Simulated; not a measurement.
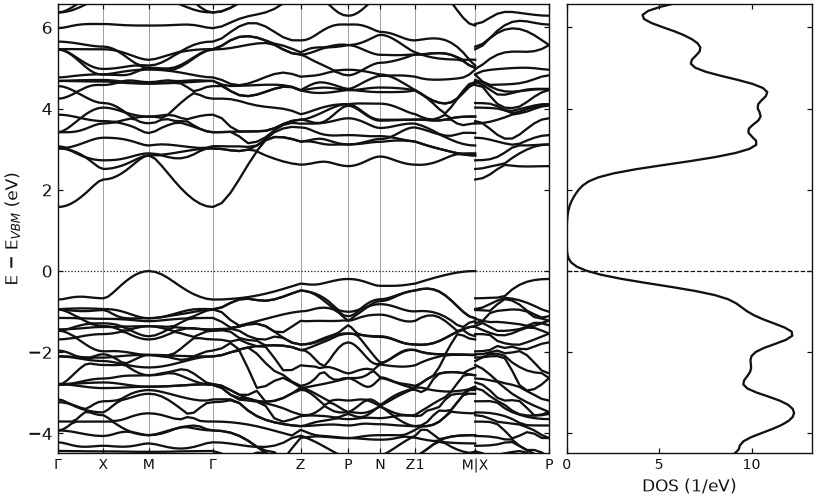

Describe the figure.

Band structure and density of states of TiO$_{2}$, space group I4/m (No. 87), 12 atoms in the primitive cell (a = 8.702 Å, c = 3.775 Å (tetragonal axes)). Level of theory: PBEsol, built-in PAW, no spin polarisation, no spin-orbit coupling, 8×8×8 k mesh, 420 eV cutoff, Fermi-Dirac smearing of 0.05 eV. Energies are counted from the top of the valence band. The DOS curve is built from the levels of the k mesh with Gaussians 0.55 eV wide, which also blur the band edges; ripples of that width can come from the mesh.

A semiconductor. The gap along this path is 1.58 eV and indirect, from the valence-band top at M to the conduction-band bottom at Γ; the smallest direct gap is 2.28 eV, at Γ. The top valence level at M is a single band, not degenerate (spin aside). The top valence band spans 0.7 eV and the lowest conduction band 1.4 eV. The direct gaps are 3.18 eV at N, 2.28 eV at Γ and 2.93 eV at Z1.

The PAW data sets were made with another functional. LDA, GGA and most meta-GGA functionals understate gaps. The usual form of TiO2 is rutile or anatase. In reduced coordinates of the cell that was run, X is (0, 0, 0.5), M is (−0.5, 0.5, 0.5), Z is (0.297, 0.297, −0.297), P is (0.25, 0.25, 0.25), N is (0, 0.5, 0) and Z1 is (−0.297, 0.703, 0.297).

Run time: the PBEsol band structure behind this (12 atoms in its input) needed 29 s (wall time) on 4 threads of Arm Neoverse V1, with a peak memory of 1.1 GiB. The command was `dft run input.yaml --threads 4 --pin off --max-ram 11264MiB --backend cpu --events-out ev --progress --plain --runs-dir out`. The host was shared with other jobs. The program was a development build.
